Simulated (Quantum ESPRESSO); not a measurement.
## Sb: 7 runs along one coordinate

System: Sb (1 atom in the cell).
Method: Kohn-Sham DFT of a periodic cell, PBEsol, GBRV 1.5 PBEsol, no spin polarisation (Quantum ESPRESSO 7.5).

The 7 runs differ only in the geometry, by an even scaling of the cell at fixed fractional positions. The structure derives from a Materials Project entry.

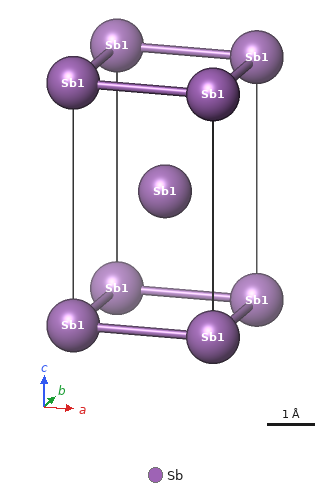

Figure 1. The structure of run 4 (ball-and-stick view of the cell 2 times as large as that of the calculation, set on its symmetry axes, seen slightly off an axis; atoms are numbered from 1 in the order of the input). An atom can appear more than once, as a periodic image.

**Input of run 4**
```
&CONTROL
  calculation = 'scf'
  prefix = 'pwscf'
  outdir = './tmp'
  pseudo_dir = './pseudo'
  tstress = .true.
  disk_io = 'nowf'
/
&SYSTEM
  ibrav = 0
  nat = 1
  ntyp = 1
  ecutwfc = 45
  ecutrho = 360
  nbnd = 13
  occupations = 'smearing'
  smearing = 'fd'
  degauss = 0.00367493
/
&ELECTRONS
  conv_thr = 2d-10
  electron_maxstep = 120
  mixing_beta = 0.5
/
ATOMIC_SPECIES
Sb   121.7600 sb_pbesol_v1.4.uspp.F.UPF
CELL_PARAMETERS angstrom
  -1.5765401831    1.5765401831    2.7119384313
   1.5765401831   -1.5765401831    2.7119384313
   1.5765401831    1.5765401831   -2.7119384313
ATOMIC_POSITIONS crystal
Sb     0.0000000000    0.0000000000    0.0000000000
K_POINTS automatic
12 12 12 0 0 0
```

Command:
```bash
OMP_NUM_THREADS=1 mpirun -n 2 pw.x -nk 2 -in pw.in > pw.out
```

Lattice vectors (Å) and fractional positions of run 4:
```
  -1.576540    1.576540    2.711938
   1.576540   -1.576540    2.711938
   1.576540    1.576540   -2.711938
Sb  0.000000  0.000000  0.000000
```

Run 2 differs from it as follows:
```diff
-  -1.5765401831    1.5765401831    2.7119384313
-   1.5765401831   -1.5765401831    2.7119384313
-   1.5765401831    1.5765401831   -2.7119384313
+  -1.5552329741    1.5552329741    2.6752861216
+   1.5552329741   -1.5552329741    2.6752861216
+   1.5552329741    1.5552329741   -2.6752861216
```

**Results, with one run withheld**

```csv
run,volume per atom (Å³),"free energy per atom, from the lowest run given (meV)",pressure (GPa)
1,25.344,11.42,3.04
2,25.883,?,?
3,26.423,0.00,−0.10
4,26.962,1.68,−1.42
5,27.501,7.57,−2.60
6,28.040,17.23,−3.65
7,28.580,30.24,−4.59
```

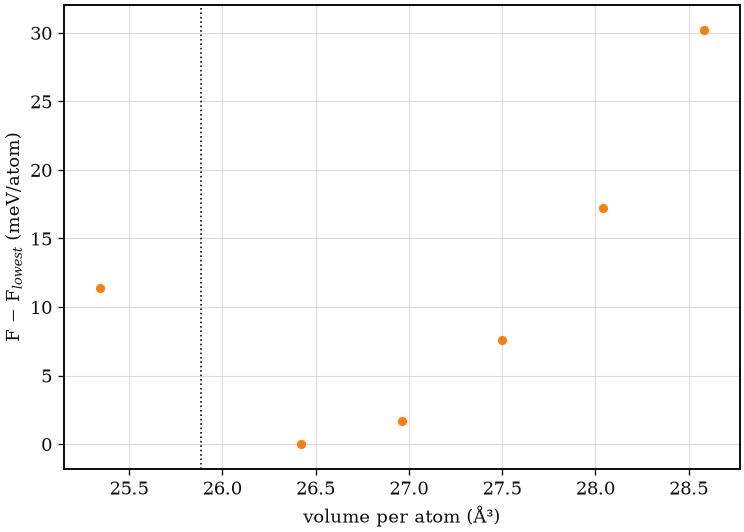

Figure 2. Free energy per atom of the runs given; the dotted line marks run 2.

What should run 2 give?

A cubic polynomial in V^(−2/3) (the Birch–Murnaghan form), fitted to the 6 runs given, misses them by at most 0.01 meV per atom. With x = V^(−2/3) − 0.11082 Å⁻², it reads F = 2.8672 − 3390.1 x + 9.8337e+05 x² + 3.0349e+06 x³ (meV per atom). At run 2 it gives 3.05 meV per atom, and the run itself gives 3.06. The slope of the fit gives a pressure −dF/dV of 1.67 GPa there, and the run prints 1.38 GPa. The two needn't agree exactly: the fit is approximate, and the printed stress is taken on a finite basis. The fit has its minimum at 26.491 Å³ per atom, where V d²F/dV² gives 68 GPa. Cell shape and fractional positions are held, so this is the stiffness under even scaling; the relaxed bulk modulus wasn't computed.

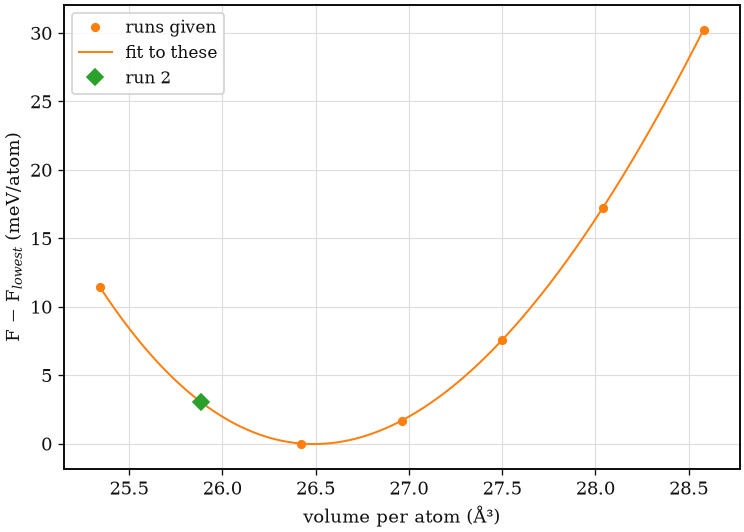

Figure 3. The fit and the withheld run.

**Some lines of the output (run 2)**
```
[...]
     unit-cell volume          =     174.6698 (a.u.)^3
     number of k points=   163  Fermi-Dirac smearing, width (Ry)=  0.0037
     total energy              =    -184.38408337 Ry
     total energy              =    -184.58146592 Ry
     total energy              =    -184.58220620 Ry
     total energy              =    -184.58231043 Ry
     total energy              =    -184.58231407 Ry
     total energy              =    -184.58231416 Ry
     total energy              =    -184.58231417 Ry
     the Fermi energy is    12.3549 ev
!    total energy              =    -184.58231417 Ry
     The total energy is F=E-TS. E is the sum of the following terms:
     Computing stress (Cartesian axis) and pressure
          total   stress  (Ry/bohr**3)                   (kbar)     P=       13.81
```

Timing: 7 timed runs behind this (PBEsol single point) took 12 to 13 s of wall time each (median 13 s), on 2 MPI ranks of Intel Xeon Platinum 8488C (Sapphire Rapids). The hosts were shared with other jobs, which can slow a run.
